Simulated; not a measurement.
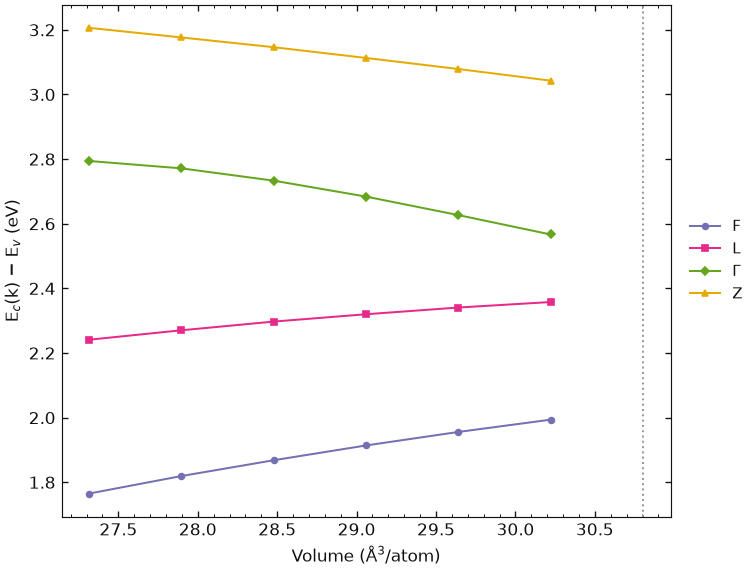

Lowest conduction level at each named k point, counted from the valence-band top at Γ. In reduced coordinates of the cell that was run, F is (0.5, 0.5, 0), L is (0.5, 0, 0) and Z is (0.5, 0.5, 0.5). One run is left out (dotted line).

System: RbLuSe2, space group R-3m, 4 atoms in the primitive cell. The cell is scaled at fixed shape and fractional positions. At 29.06 Å³/atom, a = 4.129 Å, c = 23.614 Å (hexagonal axes). Level of theory: PBE, built-in PAW, no spin polarisation, no spin-orbit coupling, 8×8×8 k mesh, 420 eV cutoff.

| volume | F (eV) | L (eV) | Γ (eV) | Z (eV) | pressure (GPa) |
| --- | --- | --- | --- | --- | --- |
| 27.32 Å³/atom | 1.77 | 2.24 | 2.79 | 3.21 | 4.8 |
| 27.90 Å³/atom | 1.82 | 2.27 | 2.77 | 3.18 | 3.5 |
| 28.48 Å³/atom | 1.87 | 2.30 | 2.73 | 3.15 | 2.3 |
| 29.06 Å³/atom | 1.91 | 2.32 | 2.68 | 3.11 | 1.3 |
| 29.64 Å³/atom | 1.96 | 2.34 | 2.63 | 3.08 | 0.3 |
| 30.22 Å³/atom | 1.99 | 2.36 | 2.57 | 3.04 | −0.6 |

Fill in the row for 30.80 Å³/atom.

Answer. Fits through the other points against the logarithm of the volume give 2.04 eV at F (a straight line), 2.38 eV at L (a straight line), 2.49 eV at Γ (a parabola) and 3.02 eV at Z (a straight line). The run itself gives 2.03, 2.37, 2.51 and 3.01 eV, within 0.02 eV of the estimates.

Spin-orbit coupling is left out, which matters for Lu and Se. LDA, GGA and most meta-GGA functionals understate gaps. Semilocal functionals put the filled 4f levels of Lu too high.

Cost: 7 timed runs behind this (PBE single point; inputs of 4 atoms) took 8.8 to 17 s of wall time each (median 11 s), on 2 threads of Arm Neoverse V1. Launch command: `dft run input.yaml --threads 2 --pin off --max-ram 5120MiB --backend cpu --events-out ev --progress --plain --runs-dir out`. The hosts were shared, and the program was a development build.
